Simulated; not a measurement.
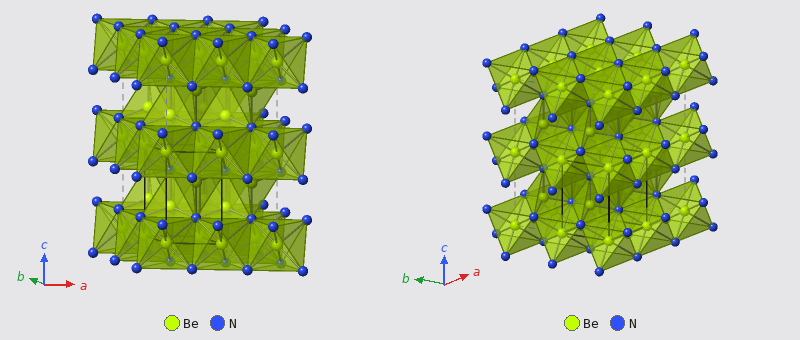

Polyhedra are drawn about Be (bonds: Be–N below 2.3 Å); other atoms are plain spheres. Two views of the same piece.

The compound is Be₃N₂ (space group P-3m1, No. 164), taken as the input geometry of an electronic-structure calculation (not necessarily at equilibrium).

Sharing among the drawn polyhedra:

| site | polyhedron | corner-sharing neighbours | edge-sharing | face-sharing | bond (Å) |
| --- | --- | --- | --- | --- | --- |
| Be(1a) | BeN6 octahedron | 12 | 12 | 0 | 2.01 |
| Be(2d) | BeN4 tetrahedron | 12 | 6 | 0 | 1.69–1.85 |

They form a three-dimensional framework of corner- and edge-sharing octahedra and tetrahedra.

Timing: the LDA single point behind this (5 atoms in its input) took 2.3 s on one thread (processor not recorded). The program was a development build.
